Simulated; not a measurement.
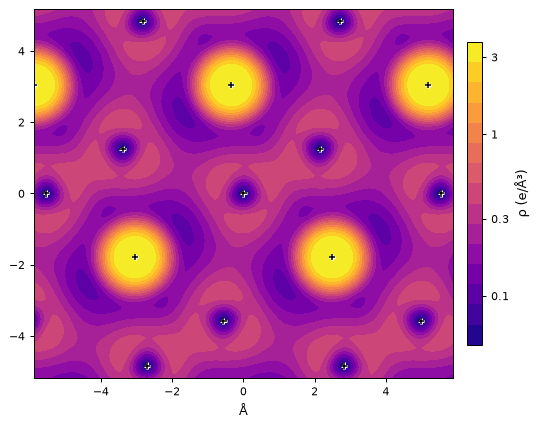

The valence electron density on a plane through atoms (crosses mark nuclei in the plane).

All numbers below come from DFT, PBE, PAW, plane waves, scalar-relativistic.

Candidates:
A. YSi₂Ni₂, a = 5.54 Å, b = 5.54 Å, c = 11.07 Å, α = 138.09°, β = 138.09°, γ = 60.76°. Space group I4/mmm; not relaxed (largest force 0.6 eV/Å); the program warned that a starting moment wasn't kept; with non-collinear spins.
B. Ni, a = 4.43 Å, b = 4.43 Å, c = 4.43 Å, α = 33.56°, β = 33.56°, γ = 33.56°. Space group Fm-3m; computed pressure about −14 GPa in this cell; the program warned that a starting moment wasn't kept; spin-polarised.
C. MgO, a = 4.40 Å, b = 4.40 Å, c = 4.40 Å, α = 90.00°, β = 90.00°, γ = 90.00°. Space group Fm-3m; computed pressure about −12 GPa in this cell.

Which candidate gave the map?

Candidate A: YSi₂Ni₂ on the (001) plane of the calculation cell, which holds Si and Y. Si–Si (2.48 Å): ρ at the midpoint is about 0.42 e/Å³. Y–Si (3.06 Å): ρ is about 0.17 e/Å³ halfway.

Timing: 3 timed runs behind this (inputs of 2 to 10 atoms) took 0.33 to 30 s of wall time each, on 2 to 4 threads of various Arm Neoverse and Intel Xeon processors. The hosts were shared, and the program was a development build.
